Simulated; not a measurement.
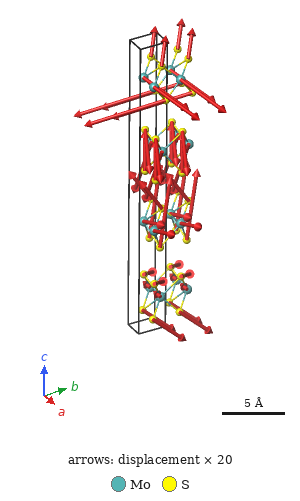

This is a relaxation of crystalline MoS2 (set up in P1). The starting structure is drawn; red arrows show the displacements (the part carried along by the change of the cell is left out), magnified 20 times.

The picture is a ball-and-stick view of the cell of the calculation, repeated 2 × 2 × 1 with one cell outlined, seen slightly off an axis.

Case: all atoms moved at random, sigma 0.15 Å for each component, cell strained at random, sigma 0.01; relaxed back.

The calculation used DFT PBE+D3(BJ), scalar-relativistic, plane waves, PAW. Set-up: plane-wave cutoff 420 eV; k-point mesh 12 × 12 × 1; occupations gaussian; smearing width 0.05 eV; no spin polarisation; cell and atoms relaxed; force threshold 0.01 eV/Å; at most 80 steps.

### What happened in the run?

The atom that moves furthest relative to the cell is an S atom (0.35 Å roughly along [−2 −3 0]). Largest moves by element: S 0.35 Å, Mo 0.32 Å. Cell: a 3.121 → 3.149 Å (+0.9 %), b 3.175 → 3.150 Å (−0.8 %), c 24.237 → 24.181 Å (−0.2 %), α 90.4° → 90.0°, β 88.7° → 90.0°, γ 120.5° → 120.0°. Volume +0.4 %. Near-neighbour distances that change, for instance: Mo–S 2.816 → 2.399 Å, Mo–S 2.731 → 2.399 Å, Mo–S 2.094 → 2.400 Å, Mo–S 2.689 → 2.400 Å. Bond angles that change, for instance: S–Mo–S 153.7° → 135.5°, S–Mo–S 149.9° → 135.5°, S–Mo–S 121.2° → 135.5°. Within 0.06 Å the space group is P1 at the start and P6_3/mmc at the end; at a tighter tolerance it can be lower. Over 4 accepted moves (5 points after the start) the energy falls by 5.758 eV per cell of the calculation. The largest force component goes from 6.5 to 0.0016 eV/Å. The pressure goes from 7.36 to −0.01 GPa. At 1 point the geometry stayed and the basis and grid were re-selected for the new cell (energy shift of 0.1 meV per cell of the calculation at most each time). Cost: 4 min on 2 threads of Intel(R) Xeon(R) Platinum 8375C CPU @ 2.90GHz (Ice Lake), with other jobs on the host, peak memory 1 GiB.
